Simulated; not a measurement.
# Ga2O3 (C2/m): notebook

The runs below take Ga2O3 through relaxation of cell and atoms, with PBE, BLYP.

Program: an electronic-structure code. These are calculated values, not measurements. Logs are shortened: lines on timing, memory, paths and dates and some standing lists are left out, and cuts for length are marked.

## 1. The structure

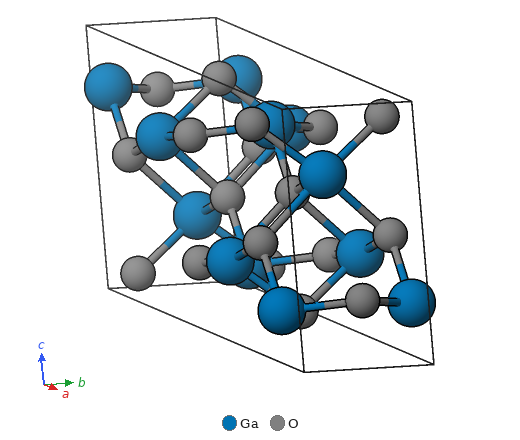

The structure, seen slightly off an axis (gallium blue, oxygen grey).

## 2. Relaxation of cell and atoms, PBE

File input.yaml:

```yaml
crystal:
  lattice:
    - [6.107, -1.51855, 0.0]
    - [6.107, 1.51855, 0.0]
    - [-1.3859888959, 0.0, 5.630008738]
  atoms:
    - { symbol: Ga, position: [0.34134, 0.34134, 0.68598] }
    - { symbol: Ga, position: [0.65866, 0.65866, 0.31402] }
    - { symbol: Ga, position: [0.9095, 0.9095, 0.2054] }
    - { symbol: Ga, position: [0.0905, 0.0905, 0.7946] }
    - { symbol: O, position: [0.5041, 0.5041, 0.7434] }
    - { symbol: O, position: [0.4959, 0.4959, 0.2566] }
    - { symbol: O, position: [0.8267, 0.8267, 0.4368] }
    - { symbol: O, position: [0.1733, 0.1733, 0.5632] }
    - { symbol: O, position: [0.8355, 0.8355, 0.8902] }
    - { symbol: O, position: [0.1645, 0.1645, 0.1098] }
hamiltonian:
  xc: pbe
  pseudopotentials: { kind: paw }
kpoints:
  mp_grid: { grid: [9, 9, 5] }
scf:
  occupations: { method: fermi_dirac, width: 0.05 }
output:
  forces: true
  stress: true
relax:
  f_tol: 0.01
  max_steps: 40
  cell: { stress_tol: 0.05 }
```

Potentials or basis: built-in PAW.

On the command line:

```bash
$ dft run input.yaml --threads 4 --pin off --max-ram 11264MiB --backend cpu --events-out ev --progress --plain --runs-dir out
```

Standard output:

```text
Warning: RAYON_NUM_THREADS=4 ignored (pool sized by the plan → 4); use --threads N
basis.fft_grid_basis auto: the FFT boxes are laid along the combinations [[1, -1, 0], [0, 1, 0], [0, 0, 1]] of the cell's own vectors, 3.037, 6.293 and 5.798 Å long. The dense box has 24×45×40 points. Along the cell's own vectors, as sized, it would have 45×45×40, 1.88 times as many. Of the 4 symmetry operations that the crystal satisfies within crystal.symmetry.tolerance (time reversal apart; of a slab, those that keep its plane) the dense box along the cell's own vectors carries 4, and the one as laid loses 2 of those. basis.fft_grid_basis: typed keeps the cell's own vectors: state it where this run's energies or levels are differenced outside the engine with another run's, or held beside a run that keeps those vectors.
Engine: dft, x86_64-unknown-linux-gnu
Pseudopotentials: kind: paw
Pseudopotential: Ga, paw, valence charge 13, recommended cutoff 420 eV (normal), Ga.paw
Pseudopotential: O, paw, valence charge 6, recommended cutoff 420 eV (normal), O.paw
Functional definition: PBE
  parameter kappa = 0.804
  parameter beta = 0.06672455060314922
  exchange = pbe_x(kappa = kappa, mu = beta*pi^2/3)
  correlation = pbe_c(beta = beta)
Crystal: 10 atoms, lattice volume = 104.423 Å³
Basis set: ecut = 420 eV, 2037 PW (Γ), FFT grids on a1−a2, a2, a3, exchange–correlation on 48×90×80 points (8 copies of the dense FFT grid, shifted against one another)
Bands: 54, of which v1, the nominal top of the filled ones, is band 44 counted from 1 (43 counted from 0)
Symmetry: 4 space group operations
Space group: C2/m (ITA 12), of the structure as read, at distance tolerance 4.7e-5 Å
k-points: 115 of 405
Non-local potential: Ga, projectors of the file, l = 0: 2, l = 1: 2, l = 2: 3, l = 3: 1
Non-local potential: O, projectors of the file, l = 0: 2, l = 1: 2, l = 2: 1
PAW form: soft (Blöchl's): semilocal exchange-correlation on the pseudo side does not see the compensation charge
PAW one-centre angular grid: Ga, 590 points (default); XC on 64 Gauss nodes
PAW one-centre angular grid: O, 110 points (default); XC on 64 Gauss nodes
Initial density: superposition of atomic densities (neutral atoms: chi_scale 0, normalization atom), corrected by the library's trained network
Initial wavefunctions: pseudopotential atomic-orbital guess
Functional: x = pbe(κ = 0.804, μ = 0.2195149727645171), c = pbe(β = 0.06672455060314922)
SCF iter   1: F=—  HF=-18539.971102 eV  |F-HF|=—  |Δ(HF+E_count)|=         —  Δρ=1.11e-3  dr2=4.20e-4  ethr=1.77e-3  ⟨swp⟩=6.0  Hψ=22778  notcnv=0  defer=47
preconditioner: auto → Resta (q_TF=auto, 2.652 Å⁻¹)  ε∞=4.7  [insulator: Δε(μ)=2.438 eV  Ē_g=17.835 eV  σ=0.050 eV  W_gap=1.00  n_scr=34 (ndim 8)  ℏωp=34.1 eV  f_vac=0.014  D(μ)=0.00/eV (n_scr^D=0)  ε∞_Penn≈4.7]
SCF iter   2: F=—  HF=-18539.972118 eV  |F-HF|=—  |Δ(HF+E_count)|=   1.02e-3  Δρ=5.90e-4  dr2=1.34e-4  ethr=4.77e-7  ⟨swp⟩=2.8  Hψ=12900  notcnv=0  defer=182
SCF iter   3: F=—  HF=-18539.972563 eV  |F-HF|=—  |Δ(HF+E_count)|=   4.45e-4  Δρ=2.17e-4  dr2=3.43e-5  ethr=1.53e-7  ⟨swp⟩=2.0  Hψ=10816  notcnv=0  defer=182
SCF iter   4: F=—  HF=-18539.972662 eV  |F-HF|=—  |Δ(HF+E_count)|=   9.86e-5  Δρ=6.38e-5  dr2=3.76e-6  ethr=3.89e-8  ⟨swp⟩=2.0  Hψ=10115  notcnv=0  defer=182
SCF iter   5: F=—  HF=-18539.972665 eV  |F-HF|=—  |Δ(HF+E_count)|=   2.77e-6  Δρ=2.94e-5  dr2=8.54e-7  ethr=4.27e-9  ⟨swp⟩=2.2  Hψ=10669  notcnv=0  defer=182
SCF iter   6: F=—  HF=-18539.972665 eV  |F-HF|=—  |Δ(HF+E_count)|=   3.76e-7  Δρ=1.38e-5  dr2=1.59e-7  ethr=9.70e-10  ⟨swp⟩=2.0  Hψ=10641  notcnv=0  defer=182
SCF iter   7: F=-18539.972665 eV  HF=-18539.972665 eV  |F-HF|=6.18e-9  |Δ(HF+E_count)|=   5.25e-8  Δρ=3.93e-6  dr2=1.06e-8  ethr=1.14e-10  ⟨swp⟩=4.0  Hψ=21136  notcnv=0
SCF 1 converged in 7 iterations: F = -18539.972665 eV  dr2 = 1.06e-8
relax step   1: F+E_penalty+E_count = -18539.97266517 eV  Δ(F+E_penalty+E_count) = +0.000e0 eV  max|allowed force component| = 2.049e-1 eV/Å  Δτ_max = 0.0000 Å  P = +9.556 GPa  Ω = 104.423 Å³  (7 SCF iters, dr2 threshold 1.00e-7 eV, accepted)
Crystal: 10 atoms, lattice volume = 107.401 Å³
Basis set: ecut = 420 eV, 2085 PW (Γ), FFT grids on a1−a2, a2, a3, exchange–correlation on 48×90×80 points (8 copies of the dense FFT grid, shifted against one another)
Initial density: handed on by an earlier stage of this run
Initial wavefunctions: those handed on with the density
iter 1 solved again at ethr=2.33e-5 eV; its pass at ethr=3.10e-3 eV (dr2=2.05e-2 eV) is discarded
SCF iter   1: F=—  HF=-18540.079254 eV  |F-HF|=—  |Δ(HF+E_count)|=         —  Δρ=5.01e-3  dr2=1.98e-2  ethr=2.33e-5  ⟨swp⟩=2.2  Hψ=25388  notcnv=0
preconditioner: auto → Resta (q_TF=auto, 2.639 Å⁻¹)  ε∞=4.7  [insulator: Δε(μ)=2.180 eV  Ē_g=17.569 eV  σ=0.050 eV  W_gap=1.00  n_scr=34 (ndim 8)  ℏωp=33.6 eV  f_vac=0.021  D(μ)=0.00/eV (n_scr^D=0)  ε∞_Penn≈4.7]
SCF iter   2: F=—  HF=-18540.073935 eV  |F-HF|=—  |Δ(HF+E_count)|=   5.32e-3  Δρ=1.58e-3  dr2=1.83e-3  ethr=2.25e-5  ⟨swp⟩=2.6  Hψ=12042  notcnv=0
SCF iter   3: F=—  HF=-18540.073916 eV  |F-HF|=—  |Δ(HF+E_count)|=   1.90e-5  Δρ=7.81e-4  dr2=5.82e-4  ethr=2.08e-6  ⟨swp⟩=1.0  Hψ=6210  notcnv=0
SCF iter   4: F=—  HF=-18540.074122 eV  |F-HF|=—  |Δ(HF+E_count)|=   2.06e-4  Δρ=2.19e-4  dr2=3.85e-5  ethr=6.61e-7  ⟨swp⟩=2.1  Hψ=10062  notcnv=0
SCF iter   5: F=—  HF=-18540.074136 eV  |F-HF|=—  |Δ(HF+E_count)|=   1.38e-5  Δρ=1.43e-4  dr2=1.69e-5  ethr=4.37e-8  ⟨swp⟩=2.0  Hψ=11230  notcnv=0
SCF iter   6: F=-18540.074136 eV  HF=-18540.074136 eV  |F-HF|=7.72e-8  |Δ(HF+E_count)|=   5.33e-7  Δρ=2.83e-5  dr2=7.72e-7  ethr=1.14e-9  ⟨swp⟩=3.0  Hψ=24719  notcnv=0
SCF 2 converged in 6 iterations: F = -18540.074136 eV  dr2 = 7.72e-7
[... 58 lines left out ...]
relax step   7: F+E_penalty+E_count = -18540.11869489 eV  Δ(F+E_penalty+E_count) = -2.953e-2 eV  max|allowed force component| = 3.929e-3 eV/Å  Δτ_max = 0.0000 Å  P = +0.424 GPa  Ω = 109.352 Å³  stress off target by 4.62e-1 GPa  SCF on the basis re-selected at this cell (its energy is not comparable with the rows above)  (8 SCF iters)
basis re-selected at this cell: Δ(F+E_penalty+E_count) = -2.953e-2 eV, ΔP = +0.423 GPa vs the last step (what re-selecting the basis moved, of the pressure what is left beyond the Pulay correction that the steps carried, after the strain that the cell walked since its last selection, with what the two solves' SCF thresholds leave and, on support functions, any second-order correction that the steps lacked; it is no measure of the basis error at this ecutwfc). This SCF's stress stands 4.62e-1 GPa from its target on what of the cell is left free (relax.cell.stress_tol is 5.00e-2 GPa) and its largest allowed force component is 3.93e-3 eV/Å (relax.f_tol is 1.00e-2 eV/Å): not within both, so this SCF does not close the relaxation
Crystal: 10 atoms, lattice volume = 109.625 Å³
Basis set: ecut = 420 eV, 2141 PW (Γ), FFT grids on a1−a2, a2, a3, exchange–correlation on 48×90×80 points (8 copies of the dense FFT grid, shifted against one another)
iter 1 solved again at ethr=1.88e-7 eV; its pass at ethr=3.10e-3 eV (dr2=1.65e-4 eV) is discarded
SCF iter   1: F=—  HF=-18540.117724 eV  |F-HF|=—  |Δ(HF+E_count)|=         —  Δρ=5.40e-4  dr2=1.65e-4  ethr=1.88e-7  ⟨swp⟩=2.0  Hψ=24767  notcnv=0
preconditioner: auto → Resta (q_TF=auto, 2.630 Å⁻¹)  ε∞=4.6  [insulator: Δε(μ)=2.018 eV  Ē_g=17.431 eV  σ=0.050 eV  W_gap=1.00  n_scr=34 (ndim 8)  ℏωp=33.3 eV  f_vac=0.020  D(μ)=0.00/eV (n_scr^D=0)  ε∞_Penn≈4.6]
SCF iter   2: F=—  HF=-18540.117817 eV  |F-HF|=—  |Δ(HF+E_count)|=   9.35e-5  Δρ=2.28e-4  dr2=2.45e-5  ethr=1.88e-7  ⟨swp⟩=3.0  Hψ=11521  notcnv=0
SCF iter   3: F=—  HF=-18540.117816 eV  |F-HF|=—  |Δ(HF+E_count)|=   9.82e-7  Δρ=8.54e-5  dr2=5.32e-6  ethr=2.79e-8  ⟨swp⟩=2.0  Hψ=10721  notcnv=0
SCF iter   4: F=—  HF=-18540.117817 eV  |F-HF|=—  |Δ(HF+E_count)|=   7.58e-7  Δρ=2.58e-5  dr2=6.65e-7  ethr=6.05e-9  ⟨swp⟩=2.0  Hψ=10144  notcnv=0
SCF iter   5: F=-18540.117817 eV  HF=-18540.117817 eV  |F-HF|=6.91e-8  |Δ(HF+E_count)|=   1.45e-7  Δρ=1.54e-5  dr2=1.89e-7  ethr=6.07e-10  ⟨swp⟩=4.0  Hψ=19374  notcnv=0
SCF 8 converged in 5 iterations: F = -18540.117817 eV  dr2 = 1.89e-7
relax step   8: F+E_penalty+E_count = -18540.11781711 eV  Δ(F+E_penalty+E_count) = +8.778e-4 eV  max|allowed force component| = 2.084e-3 eV/Å  Δτ_max = 0.0030 Å  P = +0.023 GPa  Ω = 109.625 Å³  energy of the carried Pulay correction = -1.273e-3 eV  (5 SCF iters, dr2 threshold 5.34e-7 eV, accepted)
iter 1 solved again at ethr=5.37e-8 eV; its pass at ethr=3.10e-3 eV (dr2=4.73e-5 eV) is discarded
SCF iter   1: F=—  HF=-18540.118617 eV  |F-HF|=—  |Δ(HF+E_count)|=         —  Δρ=1.53e-4  dr2=8.39e-7  ethr=5.37e-8  ⟨swp⟩=3.0  Hψ=39999  notcnv=0
preconditioner: auto → Resta (q_TF=auto, 2.630 Å⁻¹)  ε∞=4.6  [insulator: Δε(μ)=2.019 eV  Ē_g=17.434 eV  σ=0.050 eV  W_gap=1.00  n_scr=34 (ndim 8)  ℏωp=33.3 eV  f_vac=0.020  D(μ)=0.00/eV (n_scr^D=0)  ε∞_Penn≈4.6]
SCF iter   2: F=—  HF=-18540.118974 eV  |F-HF|=—  |Δ(HF+E_count)|=   3.57e-4  Δρ=7.74e-5  dr2=2.11e-7  ethr=9.53e-10  ⟨swp⟩=2.0  Hψ=11100  notcnv=0
SCF iter   3: F=—  HF=-18540.119046 eV  |F-HF|=—  |Δ(HF+E_count)|=   7.22e-5  Δρ=2.16e-5  dr2=3.31e-8  ethr=2.40e-10  ⟨swp⟩=2.0  Hψ=8185  notcnv=0
SCF iter   4: F=—  HF=-18540.119052 eV  |F-HF|=—  |Δ(HF+E_count)|=   5.73e-6  Δρ=2.06e-6  dr2=2.12e-9  ethr=3.76e-11  ⟨swp⟩=2.0  Hψ=10247  notcnv=0
SCF iter   5: F=—  HF=-18540.119052 eV  |F-HF|=—  |Δ(HF+E_count)|=   2.11e-8  Δρ=9.17e-7  dr2=6.45e-10  ethr=2.41e-12  ⟨swp⟩=2.1  Hψ=10326  notcnv=0
SCF iter   6: F=-18540.119052 eV  HF=-18540.119052 eV  |F-HF|=1.02e-10  |Δ(HF+E_count)|=   5.54e-9  Δρ=1.87e-7  dr2=3.11e-11  ethr=1.00e-12  ⟨swp⟩=2.3  Hψ=22854  notcnv=0
SCF 9 converged in 6 iterations: F = -18540.119052 eV  dr2 = 3.11e-11
relax step   9: F+E_penalty+E_count = -18540.11905218 eV  Δ(F+E_penalty+E_count) = -1.235e-3 eV  max|allowed force component| = 2.177e-3 eV/Å  Δτ_max = 0.0000 Å  P = +0.031 GPa  Ω = 109.625 Å³  stress off target by 4.37e-2 GPa  SCF on the basis re-selected at this cell (its energy is not comparable with the rows above)  (6 SCF iters)
basis re-selected at this cell: Δ(F+E_penalty+E_count) = -1.235e-3 eV, ΔP = +0.008 GPa vs the last step (what re-selecting the basis moved, of the pressure what is left beyond the Pulay correction that the steps carried, after the strain that the cell walked since its last selection, with what the two solves' SCF thresholds leave and, on support functions, any second-order correction that the steps lacked; it is no measure of the basis error at this ecutwfc). This SCF's stress stands 4.37e-2 GPa from its target on what of the cell is left free (relax.cell.stress_tol is 5.00e-2 GPa) and its largest allowed force component is 2.18e-3 eV/Å (relax.f_tol is 1.00e-2 eV/Å): within both
SCF converged after 6 iterations
Free energy (F): -18540.119052 eV
Harris-Foulkes:  -18540.119052 eV  (|F-HF|=1.02e-10)
Internal energy: -18540.119052 eV  (E = F + TS)
E sigma→0 (E₀):  -18540.119052 eV
Fermi energy:    8.664819 eV
--- Per-component energies (eV) ---
  E_band       = -146.174518
  E_kinetic    = 1514.190264
  E_local      = -9270.289467  (includes V_loc(G=0)·N_el)
  E_nonlocal   = 2020.202648
  E_hartree    = 4150.404941
  E_xc         = -710.602675
  E_vxc        = -787.672829  (∫ρ·V_xc dr)
  E_paw        = -8942.042453  (= ΣΔE_a)
  E_vpaw       = -1923.429752  (= ΣTr[D̂ρ^β])
  E_aug_tail   = 0.014299  (compensation charges beyond the density's cutoff)
  E_ewald      = -7301.996608
  E_smearing   = -0.000000  (= −TS)
  E_closure    = -0.000000  (closes the sum)
  Σ components = -18540.119052   (vs F -18540.119052, Δ=0.00e0)
--- Forces (eV/Å), atoms counted from 1 ---
  atom   1  Ga     0.00067999    -0.00000000    -0.00093016
  atom   2  Ga    -0.00067999     0.00000000     0.00093016
  atom   3  Ga     0.00203874    -0.00000000     0.00111721
  atom   4  Ga    -0.00203874     0.00000000    -0.00111721
  atom   5  O     -0.00056903    -0.00000000    -0.00076233
  atom   6  O      0.00056903     0.00000000     0.00076233
  atom   7  O     -0.00030028    -0.00000000     0.00043315
  atom   8  O      0.00030028     0.00000000    -0.00043315
  atom   9  O      0.00055236     0.00000000    -0.00217693
  atom  10  O     -0.00055236    -0.00000000     0.00217693
  max |Σ_I F_I| component: 8.67e-19 eV/Å
--- Stress (GPa, compression-positive) ---
        0.043654       0.000000       0.000075
        0.000000       0.008675      -0.000000
        0.000075      -0.000000       0.041989
  P = ⅓ Tr σ = 0.0314 GPa (0.314 kbar)
--- Relaxed structure (7 steps of the walk, 7 accepted, 2 SCFs on fresh bases) ---
  F+E_penalty+E_count = -18540.11905218 eV   max|allowed force component| = 2.177e-3 eV/Å   (the final SCF, on the basis selected at the relaxed cell)
  cell:  # Å, volume = 109.6250 Å³
    - [6.22606484386109, -1.5417888852703738, 0.01116853983888426]
    - [6.22606484386109, 1.5417888852703738, 0.011168539838884247]
    - [-1.4027145508205698, -2.5826672914863127e-17, 5.707550734343732]
  atoms:
    - { symbol: Ga, position: [0.341493122900812, 0.341493122900812, 0.6858857535050316] }
    - { symbol: Ga, position: [0.6585068770991881, 0.6585068770991881, 0.3141142464949683] }
    - { symbol: Ga, position: [0.9100615898376426, 0.9100615898376426, 0.20528481023405296] }
    - { symbol: Ga, position: [0.08993841016235722, 0.08993841016235721, 0.7947151897659468] }
    - { symbol: O, position: [0.503987154330913, 0.503987154330913, 0.7433577013079362] }
    - { symbol: O, position: [0.496012845669087, 0.496012845669087, 0.25664229869206323] }
    - { symbol: O, position: [0.8263091489251548, 0.8263091489251548, 0.435695790478296] }
    - { symbol: O, position: [0.17369085107484505, 0.17369085107484505, 0.564304209521704] }
    - { symbol: O, position: [0.8364551461136467, 0.8364551461136467, 0.890825631303778] }
    - { symbol: O, position: [0.16354485388635337, 0.16354485388635337, 0.1091743686962219] }
```

It took 82 s on 4 threads of Intel Xeon at 2.70GHz, shared host; peak memory 0.84 GiB.

What came out:

```
Free energy                : -18540.1191 eV
Relaxed volume             : 10.96 Å³/atom
Relaxed cell               : a = 6.414 Å, b = 6.414 Å, c = 5.877 Å, α = 103.30°, β = 103.30°, γ = 27.82°
Space group after relaxing : C2/m (No. 12)
Energy gained by relaxing  : 14.6 meV/atom
Ionic steps                : 9
Pressure after relaxing    : 0.0 GPa
Band gap on the k mesh     : 2.02 eV
```

Forces in eV/Å, atoms in the order of the input:
```
Ga   0.001  0.000 -0.001
Ga  -0.001  0.000  0.001
Ga   0.002  0.000  0.001
Ga  -0.002  0.000 -0.001
O   -0.001  0.000 -0.001
O    0.001  0.000  0.001
O    0.000  0.000  0.000
O    0.000  0.000  0.000
O    0.001  0.000 -0.002
O   -0.001  0.000  0.002
```

The path:
```tsv
step	energy change (eV)	largest force (eV/Å)	volume (Å³)
1	0.0000	0.2189	104.42
2	-0.1015	0.1307	107.40
3	-0.1165	0.0267	109.26
4	-0.1163	0.0124	109.38
5	-0.1165	0.0170	109.35
6	-0.1165	0.0022	109.35
7	-0.1460	0.0039	109.35
8	-0.1452	0.0022	109.63
9	-0.1464	0.0023	109.63
```

Final structure:
```
Ga O
1.0
     6.22606   -1.54179    0.01117
     6.22606    1.54179    0.01117
    -1.40271    0.00000    5.70755
Ga O
4 6
Cartesian
  3.2902 0.0000 3.9224
  7.7592 0.0000 1.8075
  11.0442 0.0000 1.1920
  0.0052 0.0000 4.5379
  5.2330 0.0000 4.2540
  5.8164 0.0000 1.4759
  9.6782 0.0000 2.5052
  1.3713 0.0000 3.2247
  9.1661 0.0000 5.1031
  1.8833 0.0000 0.6268
```

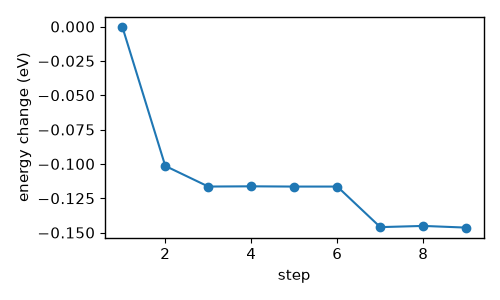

Energy along the run.

Caveat: odd divisions of the mesh miss points on the zone boundary, where band edges often lie, so the gap on the mesh can be too wide; the plane-wave basis is chosen anew once the cell has moved, so the energies of steps on either side of that aren't comparable; the pressure holds a Pulay correction of +0.7 GPa for the finite cutoff. PBE usually gives volumes a little too large and moduli too small.

## 3. Relaxation of cell and atoms, BLYP

input.yaml: that of step 2 with these lines changed.

```diff
@@ -17,3 +17,3 @@
 hamiltonian:
-  xc: pbe
+  xc: blyp
   pseudopotentials: { kind: paw }
```

Potentials or basis: built-in PAW.

On the command line:

```bash
$ dft run input.yaml --threads 4 --pin off --max-ram 11264MiB --backend cpu --events-out ev --progress --plain --runs-dir out
```

Wall time 91 s (4 threads of Intel Xeon at 2.70GHz, shared host); peak memory 0.86 GiB.

It converged, with:

* Free energy: -18591.0339 eV
* Relaxed volume: 11.28 Å³/atom
* Relaxed cell: a = 6.484 Å, b = 6.484 Å, c = 5.930 Å, α = 103.31°, β = 103.31°, γ = 27.77°
* Space group after relaxing: C2/m (No. 12)
* Energy gained by relaxing: 34.6 meV/atom
* Ionic steps: 9
* Pressure after relaxing: 0.0 GPa
* Band gap on the k mesh: 1.87 eV

Forces in eV/Å, atoms in the order of the input:
```
Ga  -0.001  0.000 -0.002
Ga   0.001  0.000  0.002
Ga   0.000  0.000  0.002
Ga   0.000  0.000 -0.002
O    0.000  0.000  0.001
O    0.000  0.000 -0.001
O    0.000  0.000  0.000
O    0.000  0.000  0.000
O    0.000  0.000  0.001
O    0.000  0.000 -0.001
```

The path:
```
step  energy change (eV)  largest force (eV/Å)  volume (Å³)
   1              0.0000                0.2659       104.42
   2             -0.2451                0.1690       109.17
   3             -0.2811                0.0362       111.96
   4             -0.2808                0.0233       112.25
   5             -0.2811                0.0091       112.22
   6             -0.3444                0.0115       112.22
   7             -0.3428                0.0039       112.79
   8             -0.3425                0.0021       112.83
   9             -0.3460                0.0023       112.83
```

Final structure:
```
CELL_PARAMETERS angstrom
6.29476 -1.55592 0.01200
6.29476 1.55592 0.01200
-1.41754 0.00000 5.75758
ATOMIC_POSITIONS crystal
Ga 0.34188 0.34188 0.68673
Ga 0.65812 0.65812 0.31327
Ga 0.91058 0.91058 0.20635
Ga 0.08942 0.08942 0.79365
O 0.50429 0.50429 0.74230
O 0.49571 0.49571 0.25770
O 0.82569 0.82569 0.43370
O 0.17431 0.17431 0.56630
O 0.83881 0.83881 0.89137
O 0.16119 0.16119 0.10863
```

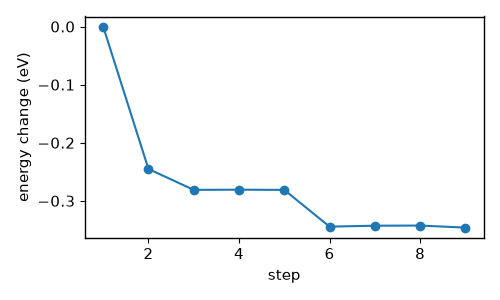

Energy along the run.

Caveat: odd divisions of the mesh miss points on the zone boundary, where band edges often lie, so the gap on the mesh can be too wide; the plane-wave basis is chosen anew once the cell has moved, so the energies of steps on either side of that aren't comparable; the pressure holds a Pulay correction of +0.9 GPa for the finite cutoff. Expect the measured gap to be larger: semilocal functionals such as BLYP lack the derivative discontinuity.
